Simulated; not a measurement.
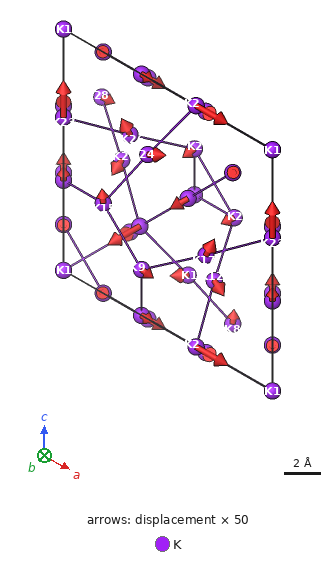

This is a relaxation of solid K (built on the database_217 type). The starting structure is drawn; red arrows show the displacements (the part carried along by the change of the cell is left out), 50 times their true length.

Style: ball-and-stick. Shown: the cell of the calculation, along the b axis.

Case: structure listed in a database for this formula (I-43m, No. 217).

Method: DFT PBE, scalar-relativistic, plane waves, PAW.

Input file:
```yaml
crystal:
  lattice:
    - [-8.24414182, 8.24414182, 8.24414182]
    - [8.24414182, -8.24414182, 8.24414182]
    - [8.24414182, 8.24414182, -8.24414182]
  atoms:
    - { symbol: K, position: [0.0, 0.0, 0.0] }
    - { symbol: K, position: [0.63468804, 0.0, 0.0] }
    - { symbol: K, position: [0.37343696, 0.19008137, 0.0] }
    - { symbol: K, position: [0.19008137, 0.37343696, 0.0] }
    - { symbol: K, position: [0.68199609, 0.40374975, 0.0] }
    - { symbol: K, position: [0.0, 0.63468804, 0.0] }
    - { symbol: K, position: [0.40374975, 0.68199609, 0.0] }
    - { symbol: K, position: [0.80991863, 0.80991863, 0.18335559] }
    - { symbol: K, position: [0.37343696, 0.0, 0.19008137] }
    - { symbol: K, position: [0.0, 0.37343696, 0.19008137] }
    - { symbol: K, position: [0.59625025, 0.59625025, 0.27824634] }
    - { symbol: K, position: [0.72175366, 0.31800391, 0.31800391] }
    - { symbol: K, position: [0.31800391, 0.72175366, 0.31800391] }
    - { symbol: K, position: [0.36531196, 0.36531196, 0.36531196] }
    - { symbol: K, position: [0.19008137, 0.0, 0.37343696] }
    - { symbol: K, position: [0.0, 0.19008137, 0.37343696] }
    - { symbol: K, position: [0.68199609, 0.0, 0.40374975] }
    - { symbol: K, position: [0.0, 0.68199609, 0.40374975] }
    - { symbol: K, position: [0.59625025, 0.27824634, 0.59625025] }
    - { symbol: K, position: [0.27824634, 0.59625025, 0.59625025] }
    - { symbol: K, position: [0.81664441, 0.62656304, 0.62656304] }
    - { symbol: K, position: [0.62656304, 0.81664441, 0.62656304] }
    - { symbol: K, position: [0.0, 0.0, 0.63468804] }
    - { symbol: K, position: [0.40374975, 0.0, 0.68199609] }
    - { symbol: K, position: [0.0, 0.40374975, 0.68199609] }
    - { symbol: K, position: [0.31800391, 0.31800391, 0.72175366] }
    - { symbol: K, position: [0.80991863, 0.18335559, 0.80991863] }
    - { symbol: K, position: [0.18335559, 0.80991863, 0.80991863] }
    - { symbol: K, position: [0.62656304, 0.62656304, 0.81664441] }
basis:
  ecutwfc: 420
kpoints:
  mp_grid: { grid: [4, 4, 4] }
hamiltonian:
  xc: pbe
scf:
  occupations: { method: gaussian, width: 0.1 }
output:
  forces: true
  stress: true
  eigenvalues: true
relax:
  adjacent_minimum: "off"
  f_tol: 0.01
  max_steps: 80
  cell: { stress_tol: 0.05 }
```

### Describe the change and its energy.

The largest moves relative to the cell, 0.045 Å, are those of K2, K6, K14 and K23. K23 goes along +c. Cell: a = b = c 14.279 → 14.105 Å (−1.2 %). Volume −3.6 %. Some distances before and after: K11–K14 4.638 → 4.580 Å, K10–K27 4.432 → 4.375 Å, K10–K18 4.445 → 4.397 Å, K10–K16 4.275 → 4.254 Å. The space group stays I-43m (No. 217). After 2 accepted moves (3 points after the start) the energy has fallen by 1.0 meV per atom. Largest force component: 0.0049 eV/Å at the start, 0.0021 eV/Å at the end. The pressure goes from −0.11 to 0.01 GPa. At 1 point the geometry stayed and the basis and grid were re-selected for the new cell (energy shift of less than 0.05 meV per atom at most each time). The run took roughly 16 core-minutes on a shared host.
